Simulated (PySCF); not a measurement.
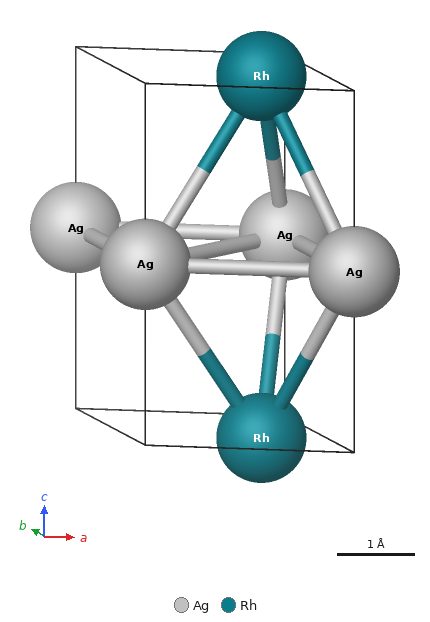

**Figure 1.** The structure as given in the input (ball-and-stick view of the cell of the calculation, seen slightly off an axis). An atom can appear more than once, as a periodic image.

## AgRh: density-of-states run (part 1 of 2)

- system: AgRh (2 atoms in the cell)
- method: Kohn-Sham DFT of a periodic cell in Gaussian orbitals, PBEsol, DZVP-MOLOPT-SR/GTH-PBE, no spin polarisation (PySCF 2.14.0)

The structure derives from a Materials Project entry.

Input file
```python
import json
import numpy as np
from pyscf.pbc import gto, scf, dft, df

cell = gto.Cell()
cell.basis = {'Ag': 'DZVP-MOLOPT-SR-GTH-q11', 'Rh': 'DZVP-MOLOPT-SR-GTH-q17'}
cell.pseudo = {'Ag': 'GTH-PBE-q11', 'Rh': 'GTH-PBE-q17'}
cell.fromfile('POSCAR', format='poscar')
cell.ke_cutoff = 94  # hartree
cell.exp_to_discard = 0.02
cell.precision = 1e-08
cell.space_group_symmetry = True
cell.symmorphic = False
cell.max_memory = 5880  # MB
cell.verbose = 4
cell.build()

res = {}
kpts = cell.make_kpts([11, 11, 6], space_group_symmetry=True, time_reversal_symmetry=True)
cell.space_group_symmetry = False  # the mesh holds the operations; no search on the supercells of the integral code
mf = dft.KRKS(cell, kpts, xc='pbesol')
mf = mf.multigrid_numint()
mf = mf.smearing(sigma=0.00183747, method='fermi')  # hartree
mf.conv_tol = 1e-07
mf.max_cycle = 60

mf.kernel()
res.update(converged=bool(mf.converged), e_tot=mf.e_tot, nelec=cell.nelectron, nao=cell.nao, mesh=list(map(int, cell.mesh)), a=cell.lattice_vectors().tolist(), coords=cell.atom_coords().tolist(),
           mo_energy=[np.real(x).tolist() for x in mf.mo_energy], mo_occ=[np.real(x).tolist() for x in mf.mo_occ])
res.update(e_free=mf.e_free, e_zero=mf.e_zero)
res.update(kpts=kpts.kpts_scaled_ibz.tolist(), weights=kpts.weights_ibz.tolist())
res['parts'] = {k: float(np.real(v)) for k, v in mf.scf_summary.items() if np.isscalar(v)}
json.dump(res, open('results.json', 'w'))
if not mf.converged:
    raise SystemExit('SCF not converged')

print('levels (eV)')
for i, kp in enumerate(res['kpts'][:40]):
    print('k %7.4f %7.4f %7.4f  ' % tuple(kp), ' '.join('%.3f' % (x * 27.211386) for x in res['mo_energy'][i][:19]))

mf = mf.to_khf()  # unfold to the whole mesh
kpts = mf.kpts
# Mulliken populations
dm, s = np.asarray(mf.make_rdm1()), np.asarray(mf.get_ovlp())
sites = cell.aoslice_by_atom()[:, 2:]
tot = np.einsum('kij,kji->i', dm, s).real / len(kpts)
res['mulliken'] = [cell.atom_charge(i) - tot[a0:a1].sum() for i, (a0, a1) in enumerate(sites)]
print('Mulliken charges', np.round(res['mulliken'], 5))

# density of states, Gaussians of 0.15 eV
e = np.asarray(mf.mo_energy).real.reshape(1, -1) * 27.211386
ef = mf.get_fermi()
ef = np.max(ef) * 27.211386
x = np.arange(-15, 10.01, 0.1) + round(ef, 1)
dos = np.exp(-((x[:, None, None] - e) / 0.15) ** 2 / 2).sum(-1).T / (0.15 * np.sqrt(2 * np.pi) * len(kpts)) * 2
res.update(dos_e=x.tolist(), dos=dos.tolist())
for a, b in zip(x[::5], dos.T[::5]):
    print('%8.2f' % a, ' '.join('%9.4f' % y for y in b))

# density on a uniform mesh
grids = dft.gen_grid.UniformGrids(cell)
grids.mesh = [15, 15, 27]
grids.build()
ni = dft.numint.KNumInt()
rho = [ni.get_rho(cell, x, grids, kpts) for x in [dm]]
np.save('rho.npy', np.reshape(rho, (-1, *grids.mesh)))
res['done'] = True
json.dump(res, open('results.json', 'w'))
```

File POSCAR
```
AgRh
1.0
    2.7775881998      0.0000000000      0.0000000000
   -1.3887940999      2.4054619423      0.0000000000
    0.0000000000      0.0000000000      4.8086020000
Ag Rh
1 1
Direct
    0.0000000000      0.0000000000      0.5000000000
    0.6666666667      0.3333333333      0.0000000000
```

Run on 4 threads of Intel Xeon @ 2.70GHz, 189 GiB of memory available, shared host.

Launched with:
```bash
OMP_NUM_THREADS=4 python -u run.py > log
```

What the program printed
```
Discarded 0 diffused primitive functions, 0 contracted functions
time reversal: True
k-points in IBZ                         weights
  0:  0.000000,  0.000000,  0.000000    1/726
  1:  0.000000,  0.000000,  0.500000    1/726
  2:  0.000000,  0.000000,  0.666667    2/726
  3:  0.000000,  0.000000,  0.833333    2/726
  4:  0.545455,  0.454545,  0.000000    6/726
  5:  0.545455,  0.454545,  0.500000    6/726
  6:  0.545455,  0.454545,  0.666667    12/726
  7:  0.545455,  0.454545,  0.833333    12/726
  8:  0.636364,  0.363636,  0.000000    6/726
  9:  0.636364,  0.363636,  0.500000    6/726
 10:  0.636364,  0.363636,  0.666667    12/726
 11:  0.636364,  0.363636,  0.833333    12/726
 12:  0.727273,  0.272727,  0.000000    6/726
 13:  0.727273,  0.272727,  0.500000    6/726
 14:  0.727273,  0.272727,  0.666667    12/726
 15:  0.727273,  0.272727,  0.833333    12/726
 16:  0.727273,  0.636364,  0.000000    6/726
 17:  0.727273,  0.636364,  0.500000    6/726
 18:  0.727273,  0.636364,  0.666667    12/726
 19:  0.727273,  0.636364,  0.833333    12/726
 20:  0.727273,  0.727273,  0.000000    6/726
 21:  0.727273,  0.727273,  0.500000    6/726
 22:  0.727273,  0.727273,  0.666667    12/726
 23:  0.727273,  0.727273,  0.833333    12/726
 24:  0.818182,  0.181818,  0.000000    6/726
 25:  0.818182,  0.181818,  0.500000    6/726
 26:  0.818182,  0.181818,  0.666667    12/726
 27:  0.818182,  0.181818,  0.833333    12/726
 28:  0.818182,  0.636364,  0.000000    12/726
 29:  0.818182,  0.636364,  0.500000    12/726
 30:  0.818182,  0.636364,  0.666667    24/726
 31:  0.818182,  0.636364,  0.833333    24/726
 32:  0.818182,  0.727273,  0.000000    12/726
 33:  0.818182,  0.727273,  0.500000    12/726
 34:  0.818182,  0.727273,  0.666667    24/726
 35:  0.818182,  0.727273,  0.833333    24/726
 36:  0.818182,  0.818182,  0.000000    6/726
 37:  0.818182,  0.818182,  0.500000    6/726
 38:  0.818182,  0.818182,  0.666667    12/726
 39:  0.818182,  0.818182,  0.833333    12/726
 40:  0.909091,  0.090909,  0.000000    6/726
 41:  0.909091,  0.090909,  0.500000    6/726
 42:  0.909091,  0.090909,  0.666667    12/726
 43:  0.909091,  0.090909,  0.833333    12/726
 44:  0.909091,  0.545455,  0.000000    6/726
 45:  0.909091,  0.545455,  0.500000    6/726
 46:  0.909091,  0.545455,  0.666667    12/726
 47:  0.909091,  0.545455,  0.833333    12/726
 48:  0.909091,  0.636364,  0.000000    12/726
 49:  0.909091,  0.636364,  0.500000    12/726
 50:  0.909091,  0.636364,  0.666667    24/726
 51:  0.909091,  0.636364,  0.833333    24/726
 52:  0.909091,  0.727273,  0.000000    12/726
 53:  0.909091,  0.727273,  0.500000    12/726
 54:  0.909091,  0.727273,  0.666667    24/726
 55:  0.909091,  0.727273,  0.833333    24/726
 56:  0.909091,  0.818182,  0.000000    12/726
 57:  0.909091,  0.818182,  0.500000    12/726
 58:  0.909091,  0.818182,  0.666667    24/726
 59:  0.909091,  0.818182,  0.833333    24/726
 60:  0.909091,  0.909091,  0.000000    6/726
 61:  0.909091,  0.909091,  0.500000    6/726
 62:  0.909091,  0.909091,  0.666667    12/726
 63:  0.909091,  0.909091,  0.833333    12/726

******** <class 'pyscf.pbc.scf.smearing.SmearingKsymAdaptedKRKS'> ********
method = SmearingKsymAdaptedKRKS
initial guess = minao
damping factor = 0
level_shift factor = 0
DIIS = <class 'pyscf.scf.diis.CDIIS'>
diis_start_cycle = 1
diis_space = 8
diis_damp = 0
SCF conv_tol = 1e-07
SCF conv_tol_grad = None
SCF max_cycles = 60
direct_scf = True
direct_scf_tol = 1e-13

******** PBC SCF flags ********
N kpts (BZ) = 726
N kpts (IBZ) = 64
Exchange divergence treatment (exxdiv) = ewald
    madelung (= occupied orbital energy shift) = 0.05297766266653986
    Total energy shift due to Ewald probe charge = -1/2 * Nelec*madelung = -0.741687277332
DF object = <pyscf.pbc.df.fft.FFTDF object>
XC functionals = pbesol
small_rho_cutoff = 0
Uniform grid, mesh = [25 25 41]
Set gradient conv threshold to 0.000316228
nelec by numeric integration = 28.000000000004995
init E= -146.887734869212
    sigma = 0.00183747  Optimized mu = 0.769876299026  entropy = 0.308588454144
nelec by numeric integration = 27.999999999959396
    Total E(T) = -145.669749774359  Free energy = -145.670316796386  E0 = -145.670033285372
cycle= 1 E= -145.669749774359  delta_E= 1.22  |g|= 21.3  |ddm|= 53.6
    sigma = 0.00183747  Optimized mu = 0.843870729969  entropy = 0.469685019334
nelec by numeric integration = 27.999999999975852
    Total E(T) = -121.646119081419  Free energy = -121.646982113552  E0 = -121.646550597485
cycle= 2 E= -121.646119081419  delta_E=   24  |g|= 78.9  |ddm|=  174
    sigma = 0.00183747  Optimized mu = 0.399457335601  entropy = 0.204324090264
nelec by numeric integration = 28.000000000022858
    Total E(T) = -145.914253571825  Free energy = -145.914629011212  E0 = -145.914441291519
cycle= 3 E= -145.914253571825  delta_E= -24.3  |g|= 14.9  |ddm|=  172
    sigma = 0.00183747  Optimized mu = 0.602387923517  entropy = 0.873663134841
nelec by numeric integration = 28.000000000033328
    Total E(T) = -146.744093256031  Free energy = -146.745698585831  E0 = -146.744895920931
cycle= 4 E= -146.744093256031  delta_E= -0.83  |g|= 13.2  |ddm|= 72.7
    sigma = 0.00183747  Optimized mu = 0.621568971556  entropy = 0.464912679374
nelec by numeric integration = 28.00000000000506
    Total E(T) = -147.079979398145  Free energy = -147.080833661246  E0 = -147.080406529696
cycle= 5 E= -147.079979398145  delta_E= -0.336  |g|= 6.49  |ddm|=   37
    sigma = 0.00183747  Optimized mu = 0.594168280581  entropy = 0.464900849793
nelec by numeric integration = 28.000000000012697
    Total E(T) = -147.189150886391  Free energy = -147.190005127756  E0 = -147.189578007074
cycle= 6 E= -147.189150886391  delta_E= -0.109  |g|= 1.08  |ddm|= 15.3
    sigma = 0.00183747  Optimized mu = 0.586352058937  entropy = 0.496350929327
nelec by numeric integration = 28.00000000001269
    Total E(T) = -147.192130546143  Free energy = -147.193042576085  E0 = -147.192586561114
cycle= 7 E= -147.192130546143  delta_E= -0.00298  |g|= 0.0764  |ddm|= 1.95
    sigma = 0.00183747  Optimized mu = 0.587990928437  entropy = 0.485529882837
nelec by numeric integration = 28.000000000012733
    Total E(T) = -147.192176121458  Free energy = -147.193068268052  E0 = -147.192622194755
cycle= 8 E= -147.192176121458  delta_E= -4.56e-05  |g|= 0.0809  |ddm|= 0.632
    sigma = 0.00183747  Optimized mu = 0.587425385559  entropy = 0.488024149605
nelec by numeric integration = 28.000000000012736
    Total E(T) = -147.192188660754  Free energy = -147.193085390488  E0 = -147.192637025621
cycle= 9 E= -147.192188660754  delta_E= -1.25e-05  |g|= 0.00514  |ddm|= 0.143
    sigma = 0.00183747  Optimized mu = 0.587449796081  entropy = 0.488151310481
nelec by numeric integration = 28.000000000012726
    Total E(T) = -147.192188492543  Free energy = -147.193085455931  E0 = -147.192636974237
cycle= 10 E= -147.192188492543  delta_E= 1.68e-07  |g|= 0.000499  |ddm|= 0.0126
    sigma = 0.00183747  Optimized mu = 0.587447965174  entropy = 0.488094412516
nelec by numeric integration = 28.000000000012722
    Total E(T) = -147.192188598274  Free energy = -147.193085457114  E0 = -147.192637027694
cycle= 11 E= -147.192188598274  delta_E= -1.06e-07  |g|= 2.3e-05  |ddm|= 0.00243
    sigma = 0.00183747  Optimized mu = 0.587448008323  entropy = 0.488095364112
nelec by numeric integration = 28.000000000012736
    Total E(T) = -147.192188596528  Free energy = -147.193085457116  E0 = -147.192637026822
cycle= 12 E= -147.192188596528  delta_E= 1.75e-09  |g|= 2.8e-06  |ddm|= 9.34e-05
    sigma = 0.00183747  Optimized mu = 0.587448047774  entropy = 0.488095217191
```

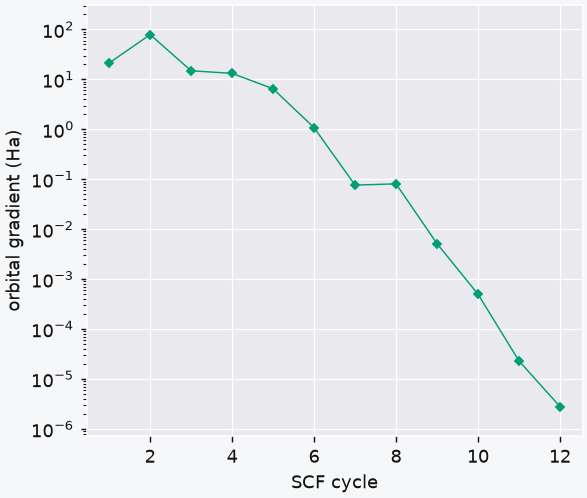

**Figure 2.** Convergence of the self-consistent field: orbital gradient against the SCF cycle. The residual comes down, with one marked jump up, by a factor of about 4, at step 2.

```
nelec by numeric integration = 28.000000000012747
    Total E(T) = -147.192188596798  Free energy = -147.193085457116  E0 = -147.192637026957
Extra cycle  E= -147.192188596798  delta_E= -2.7e-10  |g|= 2.58e-06  |ddm|= 2.16e-05
converged SCF energy = -147.192188596798
levels (eV)
k  0.0000  0.0000  0.0000   -66.036 -30.982 -30.982 -30.955 8.720 10.210 11.742 11.742 12.715 12.899 12.899 14.166 14.166 16.084 16.129 16.129 21.369 38.586 38.784
k  0.0000  0.0000  0.5000   -66.036 -30.982 -30.982 -30.956 9.687 10.662 11.706 11.707 11.842 12.813 12.813 13.494 14.362 14.362 16.092 16.092 28.233 29.069 38.155
k  0.0000  0.0000  0.6667   -66.036 -30.982 -30.982 -30.956 9.393 10.420 11.715 11.715 12.286 12.835 12.835 13.946 14.311 14.311 16.104 16.104 25.288 32.859 38.254
k  0.0000  0.0000  0.8333   -66.036 -30.982 -30.982 -30.955 8.915 10.257 11.732 11.732 12.627 12.878 12.878 14.213 14.213 15.213 16.122 16.122 22.647 36.992 38.617
k  0.5455  0.4545  0.0000   -65.995 -31.367 -31.076 -30.903 10.043 10.722 11.260 12.338 12.833 13.323 13.777 14.227 15.905 17.032 17.332 20.601 24.356 24.453 28.631
k  0.5455  0.4545  0.5000   -65.994 -31.366 -31.076 -30.903 10.101 10.419 11.344 12.061 12.593 13.766 14.171 15.426 15.775 17.039 17.454 18.112 22.920 24.353 32.235
k  0.5455  0.4545  0.6667   -65.995 -31.367 -31.076 -30.903 10.071 10.467 11.478 12.066 12.523 13.770 13.877 15.549 15.583 17.037 17.093 19.003 23.008 24.637 30.609
```
